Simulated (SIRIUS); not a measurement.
## Energy of Sc along an even scaling of the cell

System: Sc (I4/mmm, 1 atom in the cell).
Method: Kohn-Sham DFT of a periodic cell, PBE, dojo-sr-pbe-0.4.1-standard, no spin polarisation (SIRIUS 7.10.0).

The 7 runs differ only in the geometry, by an even scaling of the cell at fixed fractional positions. The structure derives from a Materials Project entry.

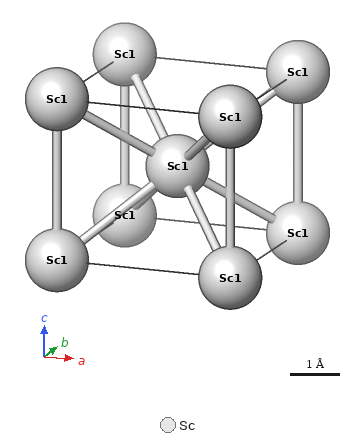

Figure 1. The structure of run 4 (ball-and-stick view of the cell 2 times as large as that of the calculation, set on its symmetry axes, seen slightly off an axis; atoms are numbered from 1 in the order of the input).

## Input of run 4
```
{
  "control": {
    "processing_unit": "cpu",
    "verbosity": 2,
    "num_bands_to_print": 12,
    "print_forces": true,
    "print_stress": true
  },
  "parameters": {
    "electronic_structure_method": "pseudopotential",
    "xc_functionals": ["XC_GGA_X_PBE", "XC_GGA_C_PBE"],
    "gk_cutoff": 8.9,
    "pw_cutoff": 17.8,
    "ngridk": [10, 10, 10],
    "shiftk": [0, 0, 0],
    "smearing": "fermi_dirac",
    "smearing_width": 0.0018374661,
    "num_bands": 12,
    "num_mag_dims": 0,
    "num_dft_iter": 100,
    "energy_tol": 1e-08,
    "density_tol": 1e-06
  },
  "iterative_solver": {
    "type": "davidson",
    "min_tolerance": 1e-10
  },
  "mixer": {
    "type": "anderson",
    "beta": 0.7,
    "max_history": 8
  },
  "settings": {
    "tol_ne": 1e-10
  },
  "unit_cell": {
    "lattice_vectors": [
      [-3.622993292981, 3.622993292981, 3.245799260836],
      [3.622993292981, -3.622993292981, 3.245799260836],
      [3.622993292981, 3.622993292981, -3.245799260836]
    ],
    "atom_coordinate_units": "lattice",
    "atom_types": ["Sc"],
    "atom_files": {
      "Sc": "Sc.json"
    },
    "atoms": {
      "Sc": [
        [0.0, 0.0, 0.0]
      ]
    }
  }
}
```

Command:
```bash
upf_to_json Sc.upf
OMP_NUM_THREADS=1 sirius.scf --input=sirius.json --output=out.json --task=0
```

Lattice vectors (Å) and fractional positions of run 4:
```
  -1.917205    1.917205    1.717603
   1.917205   -1.917205    1.717603
   1.917205    1.917205   -1.717603
Sc  0.000000  0.000000  0.000000
```

Run 5 differs from it as follows:
```diff
-      [-3.622993292981, 3.622993292981, 3.245799260836],
-      [3.622993292981, -3.622993292981, 3.245799260836],
-      [3.622993292981, 3.622993292981, -3.245799260836]
+      [-3.646987325298, 3.646987325298, 3.267295246614],
+      [3.646987325298, -3.646987325298, 3.267295246614],
+      [3.646987325298, 3.646987325298, -3.267295246614]
```

## Results, with one run withheld

| run | volume per atom (Å³) | free energy per atom, from the lowest run given (meV) | pressure (GPa) |
| --- | --- | --- | --- |
| 1 | 23.738 | 8.86 | 2.58 |
| 2 | 24.243 | 2.60 | 1.36 |
| 3 | 24.748 | 0.00 | 0.25 |
| 4 | 25.253 | 0.79 | −0.78 |
| 5 | 25.758 | ? | ? |
| 6 | 26.264 | 11.48 | −2.60 |
| 7 | 26.769 | 20.90 | −3.41 |

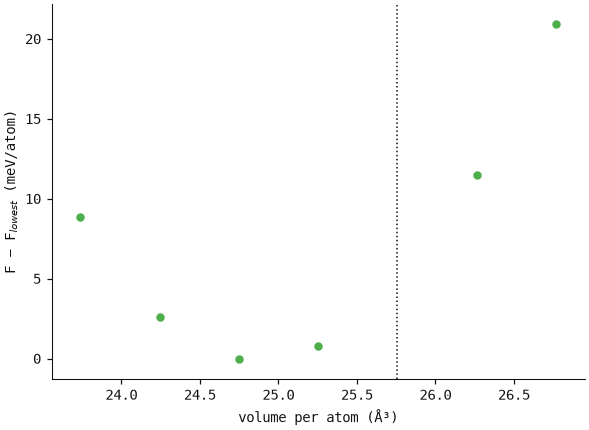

Figure 2. Free energy per atom of the runs given; the dotted line marks run 5.

Fit the runs given and predict run 5.

A cubic polynomial in V^(−2/3) (the Birch–Murnaghan form), fitted to the 6 runs given, misses them by under 0.01 meV per atom. With x = V^(−2/3) − 0.11655 Å⁻², it reads F = 0.30851 − 1047.2 x + 6.6244e+05 x² − 2.6972e+06 x³ (meV per atom). At run 5 it gives 4.69 meV per atom, and the run itself gives 4.70. The slope of the fit gives a pressure −dF/dV of −1.71 GPa there, and the run prints −1.73 GPa. The fit has its minimum at 24.878 Å³ per atom, where V d²F/dV² gives 51.7 GPa. Cell shape and fractional positions are held, so this is the stiffness under even scaling; the relaxed bulk modulus wasn't computed.

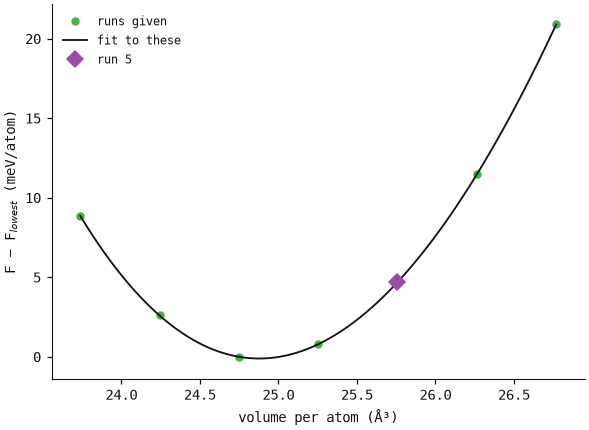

Figure 3. The fit and the withheld run.

## Some lines of the output (run 5)
```
[...]
[find] Free energy (E-TS)             :     -48.39068640 (Ha),     -96.78137281 (Ry)
[find] Efermi                         :       0.32543336
[find] Free energy (E-TS)             :     -48.39068641 (Ha),     -96.78137281 (Ry)
[find] Efermi                         :       0.32543306
[find] Total energy                   :     -48.38987458 (Ha),     -96.77974916 (Ry)
[find] Efermi                         :       0.32543233
[find] Total energy                   :     -48.38987459 (Ha),     -96.77974917 (Ry)
[find] Efermi                         :       0.32543278
[find] Total energy                   :     -48.38987458 (Ha),     -96.77974917 (Ry)
[find] Efermi                         :       0.32543268
[find] Efermi                         :       0.32543254
[find] Efermi                         :       0.32543257
[find] Efermi                         :       0.32543250
[find] Efermi                         :       0.32543248
```

Cost: 7 timed runs behind this (PBE single point) took 37 to 51 s of wall time each (median 48 s), on one thread of Arm Neoverse V2. The hosts were shared with other jobs.
